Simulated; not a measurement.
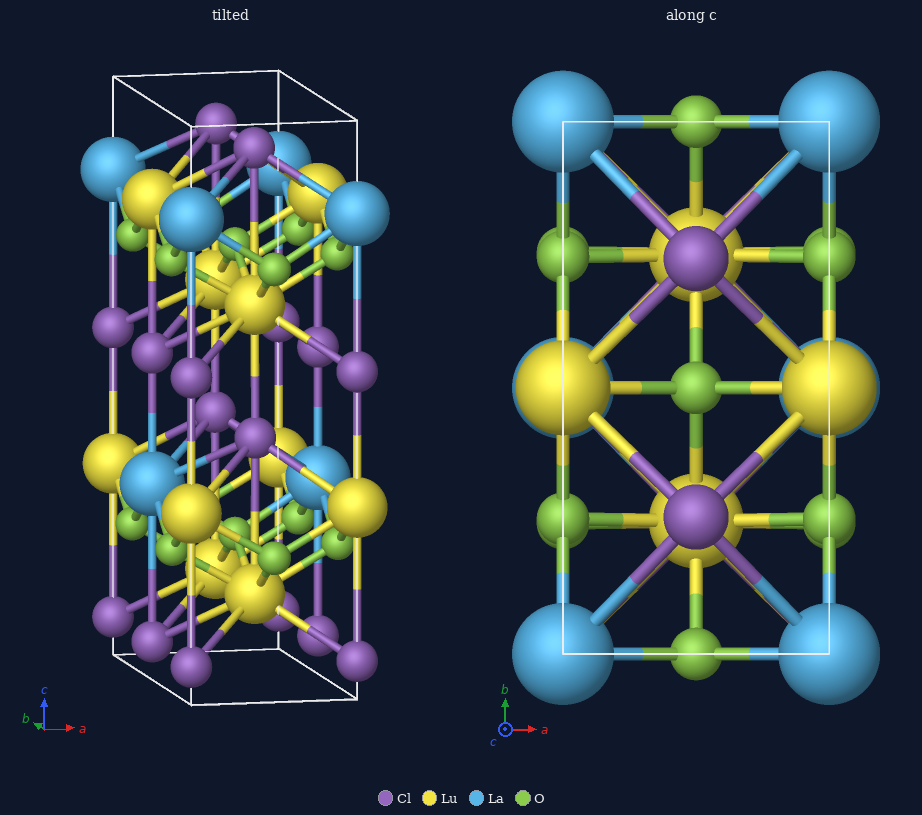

Structure drawing (ball-and-stick), viewed slightly off an axis and along the c axis. Lines trace the edges of the conventional unit cell.

Cell: a = 3.960 Å, b = 7.919 Å, c = 13.602 Å, α = 90.00°, β = 90.00°, γ = 90.00°.

Sticks mark Cl–La up to 3.94 Å, Cl–Lu up to 3.76 Å, La–O up to 2.98 Å, Lu–O up to 2.86 Å (cut-off distances).

The composition is LaLu3Cl4O4.

Q: State the lattice type.

A: Base-centred orthorhombic.

Q: Describe the connectivity.

A: The bonds build a three-dimensional framework.

Origin of the cell: a structure listed in the Materials Project, with elements exchanged, so it need not be a known form of the compound. Earlier steps of the study, as a rule a relaxation of our own, may have changed the cell and positions, so they can lie some per cent off the listed ones. It was the input of a calculation with the program.

At this level of theory the run's own cell isn't at rest (force components up to 1.1 eV/Å), so its distances can differ from those at equilibrium, the more so the softer the solid.

The PBE single point behind this (12 atoms in its input) took 10 s of wall time on 8 threads of Arm Neoverse N1, with a peak memory of 1.1 GiB. The command was `dft run input.yaml --threads 8 --pin off --max-ram 14336MiB --backend cpu --events-out ev --progress --plain --runs-dir out`. The host was shared with other jobs. The program was a development build.
